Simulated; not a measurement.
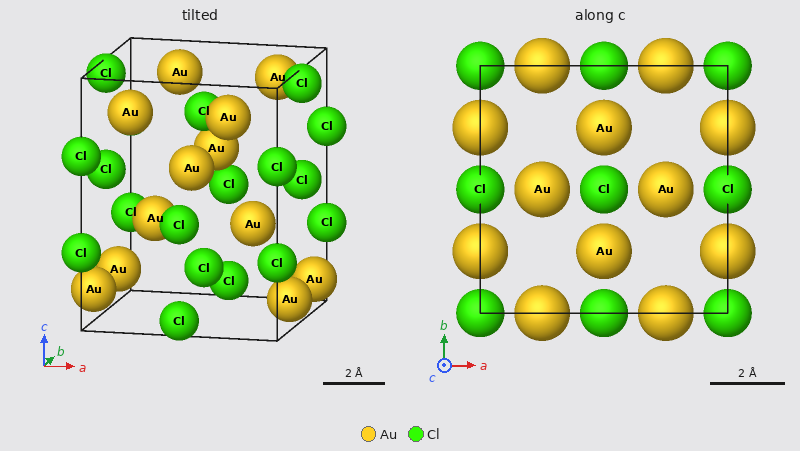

View slightly off an axis and along the c axis, drawn as a spheres-only model. Thin lines show the conventional unit cell, with boundary atoms drawn in all their periodic places.

AuCl, space group I4_1/amd (No. 141), a = 6.724 Å, b = 6.724 Å, c = 8.587 Å, α = 90.00°, β = 90.00°, γ = 90.00°. The cell started as a structure listed in the Materials Project. Earlier steps of the study, as a rule a relaxation of our own, may have changed the cell and positions, so they can lie some per cent off the listed ones. It went into a calculation with the program.

This one geometry was computed with an electronic-structure code (DFT, plane waves, PAW) at five levels of theory: PBE0, HSE06, PBE, r2SCAN and PBE with spin-orbit coupling.

Question: Which level gives the highest pressure at this volume, and what does that say about its equilibrium volume?

Answer: Highest: PBE (3.0 GPa) and PBE with spin-orbit coupling (2.6 GPa), which points to the largest equilibrium volume. Lowest, with the smallest volume: r2SCAN (1.2 GPa). Levels within 0.5 GPa of each other can't be told apart.

Question: How does the band gap change with the level of theory?

Answer: PBE with spin-orbit coupling: a gap of 1.03 eV, direct; PBE: a gap of 1.38 eV, direct; r2SCAN: a gap of 1.78 eV, direct; HSE06: a gap of 2.14 eV, direct; PBE0: a gap of 2.76 eV, direct.

Question: Collect the results in a table.

Answer:
| level | cutoff (eV) | k-mesh of the run's cell | gap (eV) | pressure (GPa) |
| --- | --- | --- | --- | --- |
| PBE0 | 420 | 4×4×4 | 2.76 | 2.1 |
| HSE06 | 420 | 4×4×4 | 2.14 | 2.1 |
| PBE | 420 | 6×6×6 | 1.38 | 3.0 |
| r2SCAN | 500 | 6×6×6 | 1.78 | 1.2 |
| PBE with spin-orbit coupling | 420 | 6×6×6 | 1.03 | 2.6 |

Gaps are taken on the k-mesh, the band path or extra points of each run.

Time and hardware: 5 timed runs behind this (inputs of 8 atoms) took 13 s to 3.4 min of wall time each (median 71 s), on 4 threads of Arm Neoverse V1. Of these: PBE band structure, 13 s; r2SCAN single point, 15 s; HSE06 single point, 3.3 min; PBE0 single point, 3.4 min. Launch command: `dft run input.yaml --threads 4 --pin off --max-ram 5529MiB --backend cpu --events-out ev --progress --plain --runs-dir out`. Each time covers all that its run computed. The hosts were shared, so the times are rough. The program was a development build.
